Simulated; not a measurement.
The cell of BaBrF (P4/nmm, No. 129). Origin of the cell: the end point of a relaxation in a fixed cell with DFT PBE, scalar-relativistic, plane waves, PAW.

Space group P4/nmm:1 (No. 129). a = 4.508 Å, b = 4.508 Å, c = 7.441 Å, α = 90.00°, β = 90.00°, γ = 90.00°
```json
{"atom": "Ba", "site": "2c", "symmetry": "4mm", "x": "0.5000", "y": "0.0000", "z": "0.1926"}
{"atom": "Br", "site": "2c", "symmetry": "4mm", "x": "0.5000", "y": "0.0000", "z": "0.6474"}
{"atom": "F", "site": "2a", "symmetry": "-4m2", "x": "0.0000", "y": "0.0000", "z": "0.0000"}
```

Q: Take as void every point where the procrystal density (the sum of the densities of spherically averaged neutral Hartree-Fock atoms) is below 0.007 e/bohr³. From Rb on the atoms have core potentials, so only their outer electrons count. What do the voids look like?

A: The voids take about 6.6 % of the cell (10 Å³ of 151.2 Å³) and are bounded by about 39 Å² of surface per cell. They are isolated pockets that do not connect across cells.

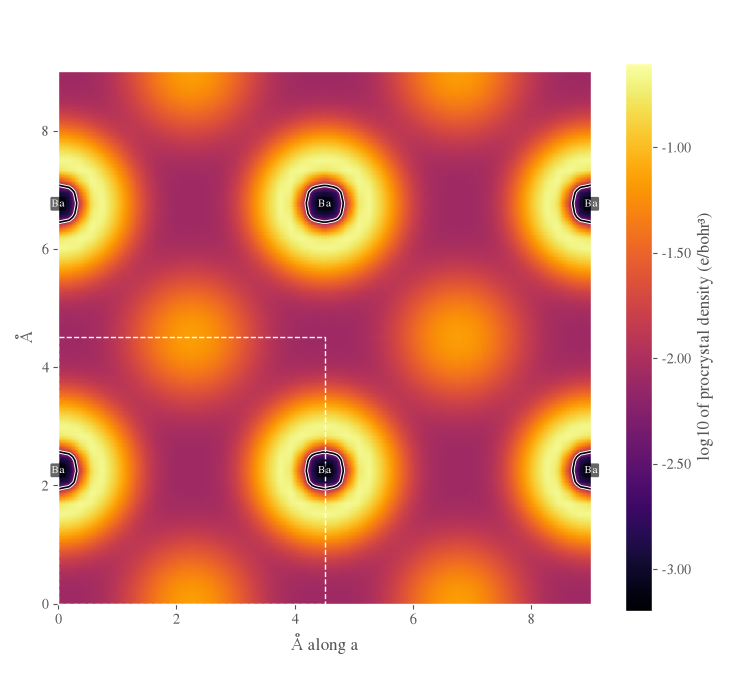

The procrystal density on the section z = 0.792 (parallel to a and b; the dashed line is one cell); the black line bounds the voids.

Run time: the PBE relaxation behind this (6 atoms in its input) took 31 s of wall time on one thread (processor not recorded). The program was a development build.
